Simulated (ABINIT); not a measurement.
Input of the run:

```
ndtset 2

pp_dirpath "./"
pseudos "Pt.upf, Sn.upf"

acell 8.5853301607 8.5853301607 8.5853301607
rprim
     0.0000000000     0.7071067812     0.7071067812
     0.7071067812     0.0000000000     0.7071067812
     0.7071067812     0.7071067812     0.0000000000
ntypat 2
znucl 78 50
natom 3
typat 1 2 2
xred
     0.0000000000     0.0000000000     0.0000000000
     0.7500000000     0.7500000000     0.7500000000
     0.2500000000     0.2500000000     0.2500000000

ecut 42.0

ixc -116133

occopt 3
tsmear 0.00183747

nstep 100

iomode 3
prtwf 0
prteig 0
prtebands 0
prtden1 1

kptopt1 1
ngkpt1 7 7 7
nshiftk1 1
shiftk1 0.0 0.0 0.0
nband1 28
tolvrs1 1.0e-10

iscf2 -2
getden2 1
nband2 34
nbdbuf2 4
tolwfr2 1.0e-11
kptopt2 -9
ndivsm2 6
prteig2 1
kptbounds2
     0.0000000000     0.0000000000     0.0000000000
     0.5000000000     0.0000000000     0.5000000000
     0.5000000000     0.2500000000     0.7500000000
     0.3750000000     0.3750000000     0.7500000000
     0.0000000000     0.0000000000     0.0000000000
     0.5000000000     0.5000000000     0.5000000000
     0.6250000000     0.2500000000     0.6250000000
     0.5000000000     0.2500000000     0.7500000000
     0.5000000000     0.5000000000     0.5000000000
     0.3750000000     0.3750000000     0.7500000000
```

System: fluorite-type PtSn2, space group Fm-3m, 3 atoms in the primitive cell.

Method: PBEsol, PseudoDojo NC SR PBEsol v0.4.1 standard, no spin polarisation, no spin-orbit coupling, 7×7×7 k mesh, 1143 eV cutoff, Fermi-Dirac smearing of 0.05 eV (ABINIT).

Predict the main features of the band structure. The path is Γ–X–W–K–Γ–L–U–W–L–K.

A metal: 3 bands cross the Fermi level along this path. Bands cross the Fermi level on Γ–X, X–W, K–Γ and Γ–L, and not on W–K, L–U, U–W, W–L and L–K. At W the nearest levels lie 2.29 eV below and 2.12 eV above the Fermi level.

Spin-orbit coupling is left out, which matters for Pt and Sn. The k mesh is thin for a metal, so its Fermi level is uncertain. Bands are joined in order of energy, so crossings between the computed points show as kinks or gaps.

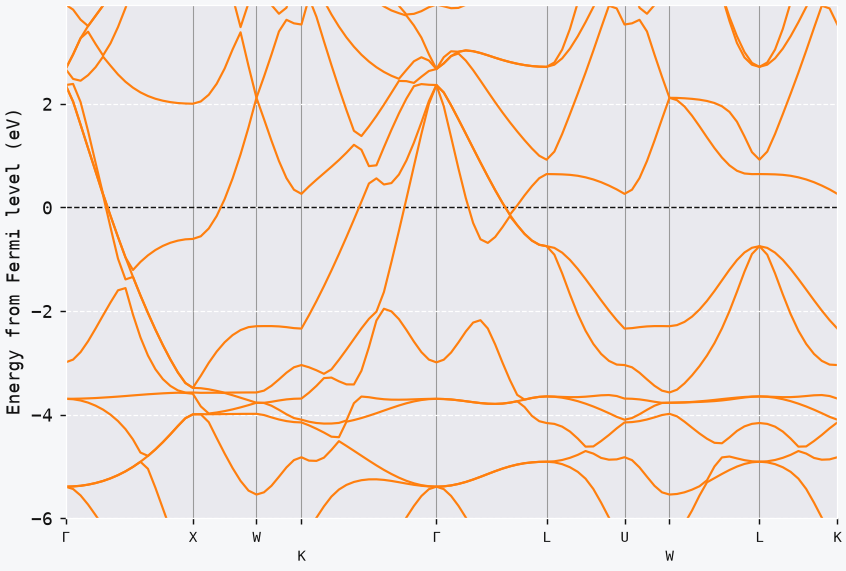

Band structure. Energies are counted from the Fermi level. The path runs straight from each named point to the next.

Timing: the PBEsol band structure behind this (3 atoms in its input) needed 8.9 min of wall time on one thread of Arm Neoverse V2. The command was `abinit run.abi > log 2>&1`. The host was shared, so the time is rough.
